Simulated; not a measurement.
Zr$_{7}$O$_{16}$ (cell with a defect)

```xyz
23
Lattice="-7.2420 0.0000 0.0000 0.0000 7.2420 0.0000 3.6210 -3.6210 -5.2824" Properties=species:S:1:pos:R:3 pbc="T T T"
Zr    0.0061    3.6218   -5.1712
Zr    0.0058    3.6206   -0.1108
Zr   -3.6150    3.6212   -5.2816
Zr    1.8006    5.4164   -2.6402
Zr    1.8018    1.8249   -2.6410
Zr   -1.7898    5.4173   -2.6410
Zr   -1.7890    1.8269   -2.6412
O    -3.6159   -1.6877   -3.7169
O    -3.6144    1.6899   -3.7170
O     0.0059   -2.0056   -3.6745
O     0.0060    2.0057   -3.6756
O     0.0056    5.5261   -1.0830
O     0.0058    1.7165   -1.0833
O    -3.6142    5.4722   -1.1713
O    -3.6151    1.7710   -1.1711
O    -5.3039    0.0000   -1.5646
O    -5.6211    3.6207   -1.6065
O    -1.9268    0.0016   -1.5651
O    -1.6086    3.6217   -1.6066
O     1.9103    3.6214   -4.1985
O     1.8566    0.0001   -4.1099
O    -1.8982    3.6223   -4.1983
O    -1.8454   -0.0002   -4.1110
```

Spin-polarised.

Method: DFT PBE, scalar-relativistic, plane waves, PAW.

The density is the valence pseudo-density of a PAW calculation; it isn't the true density close to the nuclei.

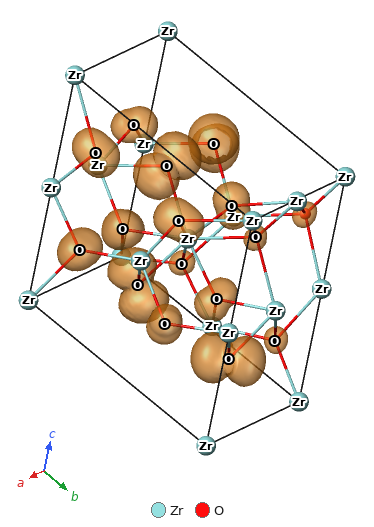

Figure 1. Isosurface of the spin density (up minus down) at +0.03 e/Å³ (orange), seen slightly off an axis. Sticks mark near contacts.

Describe the spin distribution.

Answer. The largest spin moments sit on O: +0.7 μB (×4) in one cell of 23 atoms, with smaller moments on other sites: O (up to +0.16 μB): parallel moments (a ferromagnetic arrangement) in this solution. The cell of the calculation (23 atoms) carries 4.0 μB of net spin moment.

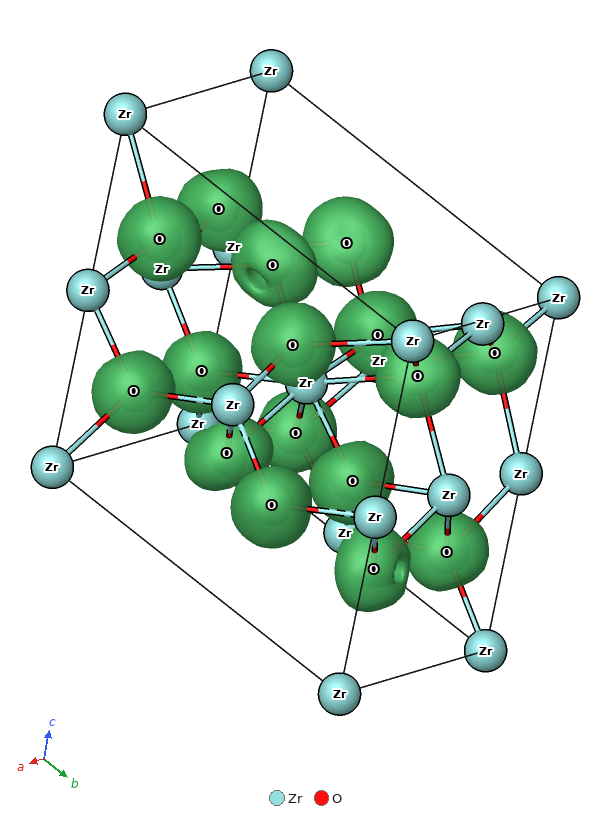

Figure 2. Isosurface of the electron localisation function at 0.75 (green), seen slightly off an axis. Core shells and regions of very low density are left out. Sticks mark near contacts.

What do the ELF domains correspond to?

Answer. The ELF exceeds this value in 16 regions wrapped around O (the valence shell of each), counted in one cell of 23 atoms. Regions shared between cells count once.


Zr–O (2.03 Å): the ELF peaks at about 0.85 in the valence shell of O, 0.6 Å from its nucleus, and drops to about 0.25 between the two atoms (no localised pair shows between them). Zr–O (2.08 Å): the ELF peaks at about 0.85 in the valence shell of O, 0.6 Å from its nucleus, and drops to about 0.25 between the two atoms: no shared electron pair shows on this line.

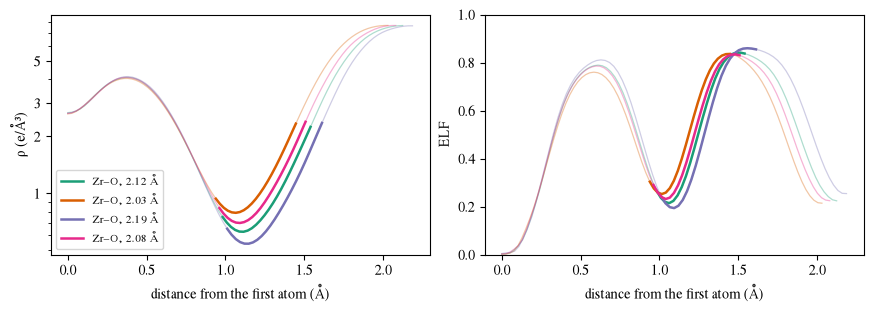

Figure 3. Valence charge density (pseudo) and electron localisation function along straight lines between neighbouring atoms. Thin, pale parts lie inside the atomic spheres.

Compare the contacts.

Answer. Zr–O (2.12 Å): ρ at the midpoint is about 0.64 e/Å³; the ELF peaks at about 0.85 in the valence shell of O, 0.6 Å from its nucleus, and drops to about 0.20 between the two atoms; no localised pair shows between them.
Zr–O (2.03 Å): ρ is about 0.81 e/Å³ halfway; the ELF peaks at about 0.85 in the valence shell of O, 0.6 Å from its nucleus, and drops to about 0.25 between the two atoms (no shared electron pair shows on this line).
Zr–O (2.19 Å): ρ at the midpoint is about 0.55 e/Å³; the ELF peaks at about 0.85 in the valence shell of O, 0.6 Å from its nucleus, and drops to about 0.20 between the two atoms (no shared electron pair shows on this line).
Zr–O (2.08 Å): ρ at the midpoint is about 0.72 e/Å³; the ELF peaks at about 0.85 in the valence shell of O, 0.6 Å from its nucleus, and drops to about 0.25 between the two atoms: no shared electron pair shows on this line.

The PBE relaxation behind this (23 atoms in its input) took 95 s of wall time on 4 threads of Arm Neoverse V1, with a peak memory of 1.2 GiB. The command was `dft run input.yaml --threads 4 --pin off --max-ram 10240MiB --backend cpu --events-out ev --progress --plain --runs-dir out`. The host was shared with other jobs. The program was a development build.
